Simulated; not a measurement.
## Two runs on NiO2

System: NiO2 (P-3m1, 3 atoms in the cell).
Method of run 1: DFT, PBE, PAW with the program's default frozen-core files, scalar-relativistic, spin-polarised.

The structure derives from a Materials Project entry. Its volume is 0.86 times that of the source entry. Text and figures count atoms from 1; the logs count them from 0 in places.

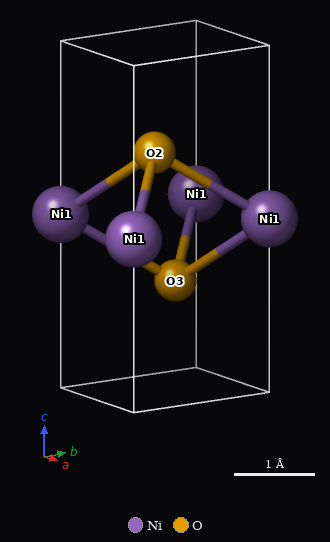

**Figure 1.** The structure (ball-and-stick view of the cell of the calculation, seen slightly off an axis; atoms are numbered from 1 in the order of the input). An atom can appear more than once, as a periodic image. Near neighbours in the periodic cell (some may lie outside the picture): Ni has 6 O at 1.78 Å; O has 3 Ni at 1.78 Å.

### Input, run 1
```yaml
crystal:
  lattice:
    - [2.6615535076, 0.0, 0.0]
    - [-1.3307767538, 2.3049729511, 0.0]
    - [0.0, 0.0, 4.3918323382]
  atoms:
    - { symbol: Ni, position: [0.0, 0.0, 0.5], spin: 1.5 }
    - { symbol: O, position: [0.6666666667, 0.3333333333, 0.706039] }
    - { symbol: O, position: [0.3333333333, 0.6666666667, 0.293961] }
magnetization:
  spin_polarized: true
kpoints:
  mp_grid: { grid: [9, 9, 5] }
scf:
  occupations: { method: fermi_dirac, width: 0.03 }
  lower_state_search: "off"
hamiltonian:
  xc: pbe
  pseudopotentials: { kind: paw }
output:
  forces: true
  stress: true
  eigenvalues: true
  populations: true
```

Launched with:
```bash
dft run input.yaml --threads 2 --pin off --max-ram 6144MiB --backend cpu --events-out ev --progress --plain --runs-dir out
```

Hardware: 2 threads of Arm Neoverse V1, 24 GiB of memory available, shared host.

### Output, shortened to warnings, some set-up lines, iterations and results (run 1)
```
WARN: the starting moments were not kept: the SCF closed with an absolute magnetisation of 9.8e-7 μB, where they sum to 1.5 μB in size (1 site). That is at most 0.1 of that sum. Measured as dr2_m measures the in/out step, that magnetisation stands 6.4e-13 eV from none, at or under the dr2_threshold of 1.0e-7 eV: it is no larger than a step whose dr2_m would equal this threshold. The system may …
Basis set: ecut = 420 eV, 549 PW (Γ), exchange–correlation on 36×36×60 points (8 copies of the dense FFT grid, shifted against one another)
Symmetry: 12 space group operations
k-points: 50 of 405
Initial density: superposition of atomic densities (chi_scale 0.1, normalization cell, long waves kept (reshape's long-wave potential 0.15 eV rms))
[...]
SCF iter   1: F=—  HF=-6973.751790 eV  |F-HF|=—  |Δ(HF+E_count)|=         —  Δρ=2.65e-1 (↑7.12e-2 ↓2.65e-1)  dr2=2.21e1  dr2_m=3.25e0  M=0.026 μB ∫|m|=0.350 μB  β_m=0.30  …
SCF iter   2: F=—  HF=-6971.427401 eV  |F-HF|=—  |Δ(HF+E_count)|=    2.32e0  Δρ=1.34e-1 (↑1.34e-1 ↓7.43e-2)  dr2=1.85e0  dr2_m=1.73e0  M=0.000 μB ∫|m|=0.323 μB  β_m=0.30  …
SCF iter   3: F=—  HF=-6971.046299 eV  |F-HF|=—  |Δ(HF+E_count)|=   3.81e-1  Δρ=7.33e-2 (↑7.33e-2 ↓6.52e-2)  dr2=3.46e-1  dr2_m=9.30e-1  M=0.000 μB ∫|m|=0.273 μB  β_m=0.30  …
SCF iter   4: F=—  HF=-6971.062601 eV  |F-HF|=—  |Δ(HF+E_count)|=   1.63e-2  Δρ=5.14e-2 (↑5.14e-2 ↓4.27e-2)  dr2=3.32e-2  dr2_m=5.15e-1  M=0.000 μB ∫|m|=0.226 μB  β_m=0.30  …
SCF iter   5: F=—  HF=-6971.123824 eV  |F-HF|=—  |Δ(HF+E_count)|=   6.12e-2  Δρ=3.93e-2 (↑3.93e-2 ↓2.96e-2)  dr2=2.23e-2  dr2_m=2.89e-1  M=0.000 μB ∫|m|=0.185 μB  β_m=0.30  …
[... 7 lines ...]
SCF iter  13: F=-6971.167979 eV  HF=-6971.167979 eV  |F-HF|=8.97e-8  |Δ(HF+E_count)|=   9.24e-9  Δρ=1.49e-5 (↑1.49e-5 ↓9.07e-6)  dr2=8.62e-8  dr2_m=5.56e-9  M=-0.000 μB …
SCF iter  14: F=-6971.167979 eV  HF=-6971.167979 eV  |F-HF|=3.71e-9  |Δ(HF+E_count)|=   2.36e-8  Δρ=2.76e-6 (↑2.76e-6 ↓2.27e-6)  dr2=4.22e-9  dr2_m=5.37e-10  M=-0.000 μB …
SCF iter  15: F=-6971.167979 eV  HF=-6971.167979 eV  |F-HF|=4.82e-11  |Δ(HF+E_count)|=  6.18e-10  Δρ=5.75e-7 (↑5.34e-7 ↓5.75e-7)  dr2=7.16e-11  dr2_m=4.38e-11  M=-0.000 μB …
SCF iter  16: F=-6971.167979 eV  HF=-6971.167979 eV  |F-HF|=4.55e-12  |Δ(HF+E_count)|=  5.46e-12  Δρ=1.81e-7 (↑1.81e-7 ↓9.50e-8)  dr2=5.45e-12  dr2_m=3.78e-12  M=0.000 μB …
SCF 1 converged in 16 iterations: F = -6971.167979 eV  dr2 = 5.45e-12
SCF converged after 16 iterations
Magnetization: 0.0000 μB (15.0000 up, 15.0000 down)
Absolute magnetization: 0.0000 μB (∫|ρ↑−ρ↓|, with the PAW one-centre terms)
Spin contamination: 0.0000 ħ² per cell (⟨S²⟩ above its minimum at these occupations)
Per-site moments (μB) at R_I (Å): [(1.1519010743292098e-7, 0.7356059034222446), (2.93700469943012e-8, 0.7356059034222446), (2.937004713476901e-8, 0.7356059034222446)]
Free energy (F): -6971.167979 eV
Harris-Foulkes:  -6971.167979 eV  (|F-HF|=4.55e-12)
Internal energy: -6971.167979 eV  (E = F + TS)
E sigma→0 (E₀):  -6971.167979 eV
Fermi energy:    10.568237 eV
--- Per-component energies (eV) ---
  E_band       = -444.456961
  E_kinetic    = 633.600244
  E_local      = -5851.101784  (includes V_loc(G=0)·N_el)
  E_nonlocal   = 721.818344
  E_hartree    = 2462.170341
  E_xc         = -234.073617
  E_vxc        = -300.057816  (∫ρ·V_xc dr)
  E_paw        = -1933.427617  (= ΣΔE_a)
  E_vpaw       = -573.062137  (= ΣTr[D̂ρ^β])
  E_aug_tail   = 0.005647  (compensation charges beyond the density's cutoff)
  E_ewald      = -2770.159537
  E_smearing   = -0.000000  (= −TS)
  E_closure    = 0.000000  (closes the sum)
  Σ components = -6971.167979   (vs F -6971.167979, Δ=0.00e0)
--- Forces (eV/Å), atoms counted from 1 ---
  atom   1  Ni     0.00000000    -0.00000000     0.00000000
  atom   2  O      0.00000000     0.00000000     2.47247445
  atom   3  O      0.00000000    -0.00000000    -2.47247445
  max |Σ_I F_I| component: 1.85e-17 eV/Å
--- Stress (GPa, compression-positive) ---
       51.176264       0.000000       0.000000
        0.000000      51.176264       0.000000
        0.000000       0.000000      30.947239
  P = ⅓ Tr σ = 44.4333 GPa (444.333 kbar)
--- Löwdin populations: 3 sites ---
  site symbol       q [e]    m [muB]
     0     Ni     16.7342     0.0000
     1      O      6.5733    -0.0000
     2      O      6.5733    -0.0000
  spilling = 0.003974 (of n_electrons = 30.000000)
```

For run 2 the input was changed thus:
```diff
-  pseudopotentials: { kind: paw }
+  pseudopotentials: { kind: all_electron, lapw: { basis_error: 0.001 } }
-  eigenvalues: true
+  eigenvalues: false
```

Predict how the results change.

The total energies belong to different models, so their difference says nothing on which is more stable or more accurate. The pressure goes from 44.43 to 44.68 GPa. The SCF takes 17 iterations against 16. The plane waves at Γ go from 549 to 725. On the same kind of shared host run 2 took about 9.1 times as long.

### Output, shortened to warnings, some set-up lines, iterations and results (run 2)
```
WARN: the starting moments were not kept: the SCF closed with an absolute magnetisation of 1.0e-6 μB, where they sum to 1.5 μB in size (1 site). That is at most 0.1 of that sum. Measured as dr2_m measures the in/out step, that magnetisation stands 3.3e-14 eV from none, at or under the dr2_threshold of 1.0e-7 eV: it is no larger than a step whose dr2_m would equal this threshold. The system may …
Basis set: ecut = 528.7532432097275 eV, 725 PW (Γ), exchange–correlation at level 2
Symmetry: 12 space group operations
k-points: 50 of 405
Initial density: superposition of atomic densities (chi_scale 0.1, normalization cell, long waves kept (reshape's long-wave potential 0.17 eV rms))
[...]
SCF iter   1: F=—  HF=-45477.442049 eV  |F-HF|=—  |Δ(HF+E_count)|=         —  Δρ=1.08e-1 (↑1.08e-1 ↓6.94e-2)  dr2=4.93e0  dr2_m=8.01e-1  M=0.000 μB ∫|m|=0.367 μB  β_m=0.30  …
SCF iter   2: F=—  HF=-45477.887962 eV  |F-HF|=—  |Δ(HF+E_count)|=   4.46e-1  Δρ=9.29e-2 (↑3.74e-2 ↓9.29e-2)  dr2=4.77e0  dr2_m=4.08e-1  M=0.001 μB ∫|m|=0.330 μB  β_m=0.30  …
SCF iter   3: F=—  HF=-45476.149435 eV  |F-HF|=—  |Δ(HF+E_count)|=    1.74e0  Δρ=4.09e-2 (↑4.09e-2 ↓2.93e-2)  dr2=3.56e-1  dr2_m=2.15e-1  M=0.000 μB ∫|m|=0.280 μB  β_m=0.30  …
SCF iter   4: F=—  HF=-45476.121133 eV  |F-HF|=—  |Δ(HF+E_count)|=   2.83e-2  Δρ=2.35e-2 (↑2.03e-2 ↓2.35e-2)  dr2=1.26e-2  dr2_m=1.15e-1  M=0.000 μB ∫|m|=0.236 μB  β_m=0.30  …
SCF iter   5: F=—  HF=-45476.152573 eV  |F-HF|=—  |Δ(HF+E_count)|=         —  Δρ=1.71e-2 (↑1.71e-2 ↓1.51e-2)  dr2=2.42e-3  dr2_m=6.37e-2  M=0.000 μB ∫|m|=0.195 μB  β_m=0.30  …
[... 8 lines ...]
SCF iter  14: F=-45476.194895 eV  HF=-45476.194895 eV  |F-HF|=1.56e-8  |Δ(HF+E_count)|=   1.04e-7  Δρ=4.50e-6 (↑4.50e-6 ↓4.40e-6)  dr2=1.41e-10  dr2_m=4.86e-9  M=-0.000 μB …
SCF iter  15: F=-45476.194895 eV  HF=-45476.194895 eV  |F-HF|=5.89e-10  |Δ(HF+E_count)|=   2.22e-8  Δρ=6.72e-7 (↑6.72e-7 ↓5.81e-7)  dr2=6.32e-10  dr2_m=2.02e-11  M=-0.000 μB …
SCF iter  16: F=-45476.194895 eV  HF=-45476.194895 eV  |F-HF|=2.91e-11  |Δ(HF+E_count)|=  5.31e-10  Δρ=2.16e-7 (↑1.71e-7 ↓2.16e-7)  dr2=2.47e-11  dr2_m=6.73e-12  M=0.000 μB …
SCF iter  17: F=-45476.194895 eV  HF=-45476.194895 eV  |F-HF|=1.46e-11  |Δ(HF+E_count)|=  7.28e-11  Δρ=3.17e-8 (↑3.17e-8 ↓3.09e-8)  dr2=1.79e-13  dr2_m=1.63e-13  M=0.000 μB …
SCF 1 converged in 17 iterations: F = -45476.194895 eV  dr2 = 1.79e-13
SCF converged after 17 iterations
Magnetization: 0.0000 μB (17.0000 up, 17.0000 down)
Absolute magnetization: 0.0000 μB (∫|ρ↑−ρ↓|)
Spin contamination: 0.0000 ħ² per cell (⟨S²⟩ above its minimum at these occupations)
Per-site moments (μB) at R_I (Å): [(6.475992364585181e-8, 0.9866059280817319), (3.725883246374906e-8, 0.7966810839446014), (3.725883246374906e-8, 0.7966810839446014)]
Free energy (F): -45476.194895 eV
Harris-Foulkes:  -45476.194895 eV  (|F-HF|=1.46e-11)
Internal energy: -45476.194895 eV  (E = F + TS)
E sigma→0 (E₀):  -45476.194895 eV
Fermi energy:    10.649279 eV
--- Per-component energies (eV) ---
  E_band       = -2425.366740
  E_kinetic    = 46154.724394
  E_xc         = -2196.097572
  E_electrostatic = -89434.821717  (all electrons and nuclei)
  E_smearing   = -0.000000  (= −TS)
  E_closure    = 0.000000  (closes the sum)
  E_atoms      = -45457.562910  (free atoms, spherical and without spin; not in F)
  Σ components = -45476.194895   (vs F -45476.194895, Δ=0.00e0)
  Basis errors (estimates in eV, not in F): energy 4.7e-4 per atom: plane waves 4.2e-4 (2.5e-4 summed), levels above the bands 5.2e-206, relativity 3.7e-8, radial functions 4.8e-5, core shells 3.1e-7; eigenvalues (radial functions only) 1.4e-5; not estimated: angular momenta, meshes, grids; target …
--- Forces (eV/Å), atoms counted from 1 ---
  atom   1  Ni     0.00000000     0.00000000     0.00000000
  atom   2  O      0.00000000     0.00000000     2.48617499
  atom   3  O      0.00000000    -0.00000000    -2.48617499
  max |Σ_I F_I| component: 1.85e-17 eV/Å
--- Stress (GPa, compression-positive) ---
       51.461516       0.000000       0.000000
        0.000000      51.461516       0.000000
        0.000000       0.000000      31.119264
  P = ⅓ Tr σ = 44.6808 GPa (446.808 kbar)
--- Löwdin populations: 3 sites ---
  site symbol       q [e]    m [muB]
     0     Ni     26.5935     0.0000
     1      O      8.6414    -0.0000
     2      O      8.6414    -0.0000
  spilling = 0.002810 (of n_electrons = 44.000000)
settings of this run that can trade accuracy for cost: output.eigenvalues: false. Do not mix this run's numbers with those of runs without the same settings; the input reference describes each key
```

### The two runs side by side

```tsv
quantity	run 1	run 2
outcome	converged	converged
free energy per atom (eV)	−2323.7227	−15158.7316
gap on the mesh (eV)	1.33	–
net moment of the cell (μB)	0.00	0.00
absolute moment of the cell (μB)	0.00	0.00
pressure (GPa)	44.43	44.68
largest force (eV/Å)	2.472	2.486
SCF iterations	16	17
irreducible k-points	50	50
plane waves at Γ	549	725
wall time (shared host)	3.6 s	33 s
```

For both runs: Warnings: starting moments were lost or changed. For run 1: The cell is under a pressure of 44 GPa at this level, so it is not at its volume of zero pressure. For run 2: The cell is under a pressure of 45 GPa at this level, so it is not at its volume of zero pressure.
